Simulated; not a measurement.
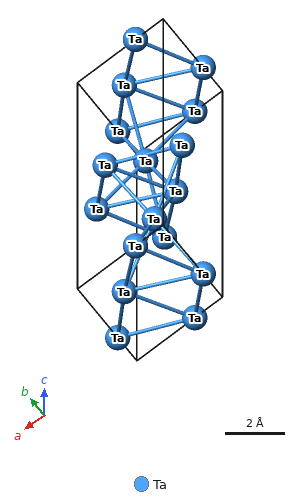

Phonons of crystalline Ta, space group P6₃22 (No. 182), at the zone centre. A ball-and-stick model of the cell of the calculation, seen from a free direction.

Computed with an electronic-structure code, DFT PBEsol, scalar-relativistic, plane waves, PAW. (plane-wave cutoff 420 eV; k-point mesh 12 × 12 × 6; occupations gaussian; smearing width 0.15 eV; no spin polarisation)

> Which optical modes does it have, at what frequencies, and is it stable there?

The calculation's cell holds 8 atoms, so there are 21 optical modes, in 13 levels. Two levels are unstable (imaginary frequency).

```tsv
level	symmetry	frequency (cm⁻¹)	activity
1	E₁	79i	infrared- and Raman-active
2	E₂	66i	Raman-active
3	B₂	58	silent
4	A₂	68	infrared-active
5	E₂	69	Raman-active
6	E₂	98	Raman-active
7	E₁	131	infrared- and Raman-active
8	B₁	137	silent
9	two close modes	158	not assigned
10	E₂	161	Raman-active
11	E₁	169	infrared- and Raman-active
12	B₁	180	silent
13	A₂	216	infrared-active
```

In this calculation the crystal has no gap, so free carriers would screen its infrared response.

The displacement patterns (one member of each degenerate set), 6 of the levels:

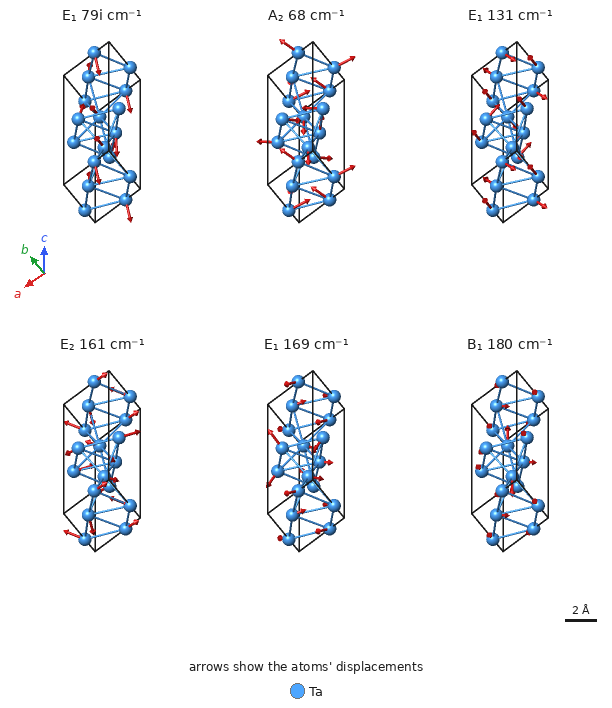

Time and hardware: the PBEsol phonon run behind this needed 5.9 min (wall time) on 2 threads of Intel Xeon 6975P-C (Granite Rapids), with a peak memory of 3.2 GiB. Launch command: `dft run input.yaml --threads 2 --pin off --max-ram 5120MiB --backend cpu --events-out ev --progress --plain --runs-dir out`. The host was shared, and the program was a development build.
